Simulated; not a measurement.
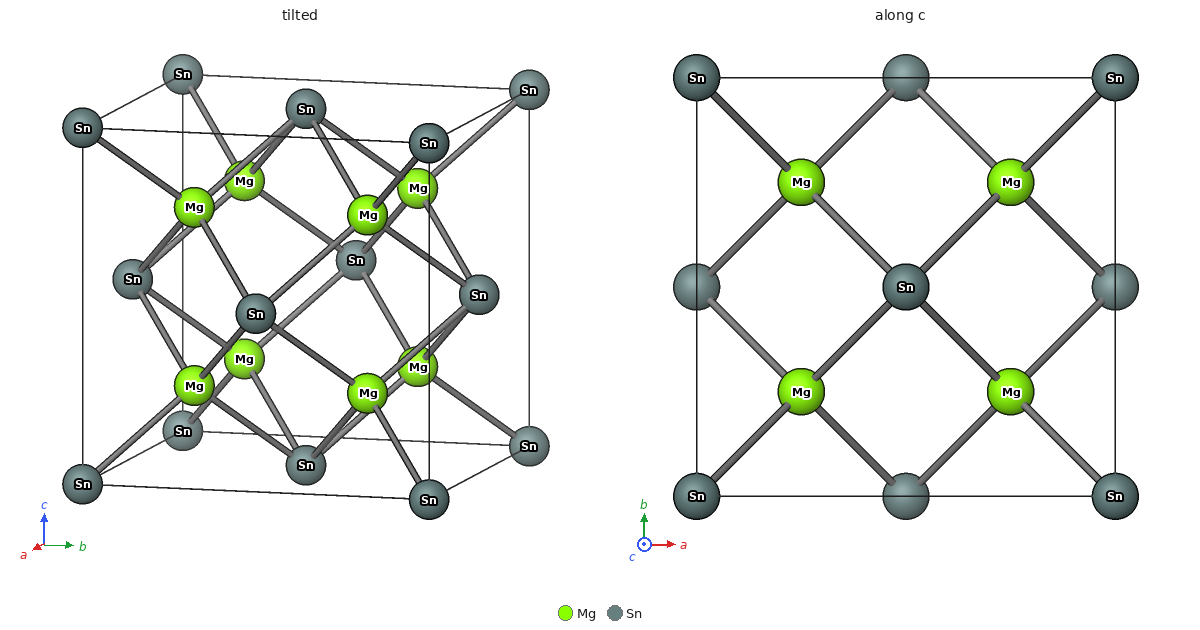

Crystal structure, ball-and-stick style, seen slightly off an axis and along the c axis. The outline marks the conventional unit cell. Cell: a = 6.76 Å, b = 6.76 Å, c = 6.76 Å, α = 90.00°, β = 90.00°, γ = 90.00°.

The structure comes from a structure as deposited in the Crystallography Open Database. Earlier steps of the study may have refined or changed the cell and positions. It was run through an electronic-structure code as a DFT input.

Question: Explain the picture.

Answer: Composition: Mg2Sn. The atoms follow space group Fm-3m (No. 225); the Bravais lattice is face-centred cubic. Its structure type: antifluorite. Cell content 8 Mg, 4 Sn; Z = 4. Around each Mg lie four Sn in a tetrahedral arrangement at about 2.9 Å. Each Sn has eight Mg in a cubic arrangement at about 2.9 Å. The bonds build a three-dimensional framework.

Calculation details: DFT r2SCAN, scalar-relativistic, plane waves, PAW; a cutoff energy of 500 eV, k-points about 0.16 Å⁻¹ apart, Gaussian smearing of 0.01 eV, no spin polarisation.

Question: What is the band gap, if any?

Answer: A semiconductor at this level, with a gap of 0.20 eV, indirect.

Question: List the Bader charges.

Answer: Mg +1.52 e; Sn -3.03 e.

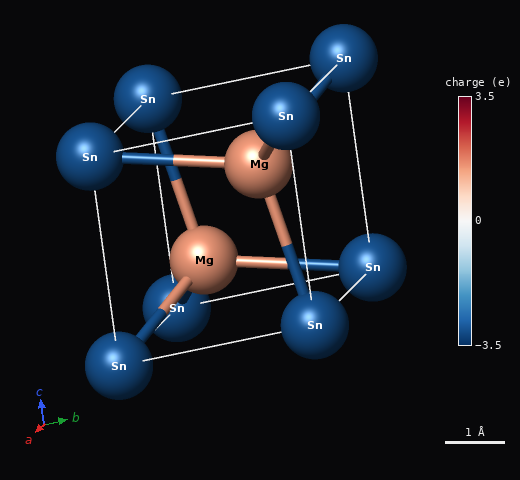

The atoms coloured by those charges. The run's cell of 3 atoms is drawn, so axes and origin can differ from the first picture.

Question: Is the structure relaxed at this level of theory?

Answer: Yes. All forces vanish to within 0.01 eV/Å. The pressure is 0.0 GPa, close to zero.

Timing: the r2SCAN single point behind this (3 atoms in its input) needed 39 s (wall time) on one thread of Intel Xeon Platinum 8375C (Ice Lake), with a peak memory of 0.65 GiB. Launch command: `dft run input.yaml --threads 1 --pin off --max-ram 2560MiB --backend cpu --events-out ev --progress --plain --runs-dir out`. The host was shared with other jobs. The program was a development build.
